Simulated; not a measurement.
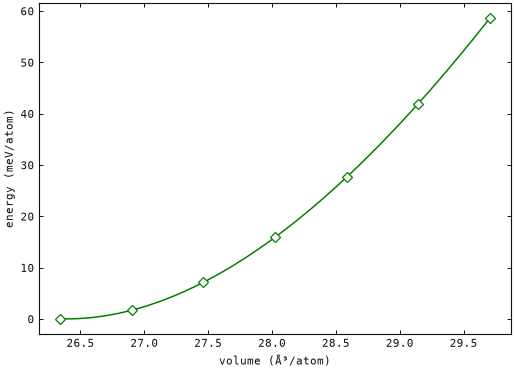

Plotted: energy against volume for Cd₂SeS, space group P3m1 (No. 156).

Cell as given: a = 4.298 Å, b = 4.298 Å, c = 7.008 Å, α = 90.00°, β = 90.00°, γ = 120.00°; 4 atoms.

How it was computed, with an electronic-structure code: plane-wave DFT, no spin polarisation; energies at scaled volumes of the given cell, shape and fractions fixed, counted from the fit's minimum, third-order Birch-Murnaghan fit. Level: PBEsol.

```tsv
setting	value
k mesh	6×6×3
occupations	Fermi–Dirac
smearing width	0.05 eV
potentials	built-in PAW
wave cutoff	420 eV
density cutoff	1680 eV
```

This calculation gives: equilibrium volume 26.39 Å³/atom and bulk modulus 56.4 GPa.

Now the level changes from PBEsol to PBE. The second calculation uses k mesh 7×7×4. Predict the effect.

The equilibrium volume rises from 26.39 to 27.86 Å³/atom (+5.6 %) and the bulk modulus falls from 56.4 to 48.7 GPa (−14 %).

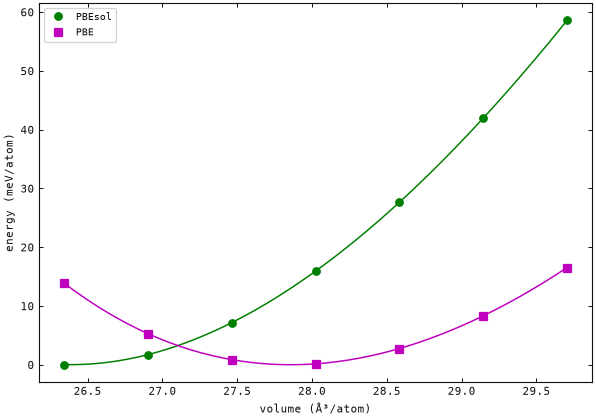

The two results together.

For PBEsol, limits of the calculation: the fit and the printed pressures may not fully agree, or the minimum may lie near the end of the range; the atomic fractions, and in a volume scan the shape, are frozen while scaling, which makes layered, chain and framework solids too stiff.

For PBE, limits of the calculation: the atomic fractions, and in a volume scan the shape, are frozen while scaling, which makes layered, chain and framework solids too stiff.

V0 and the bulk modulus come from third-order Birch–Murnaghan fits.

Wall times with 4 atoms in the input: PBEsol single point (7 runs), 3.6 to 5.3 s each; PBE single point (7 runs), 5 to 6 s each; PBEsol equation of state, 32 s; PBE equation of state, 38 s. They ran on one thread of Intel Xeon at 2.3 GHz. Each time covers all that its run computed. The hosts were shared, and the program was a development build.
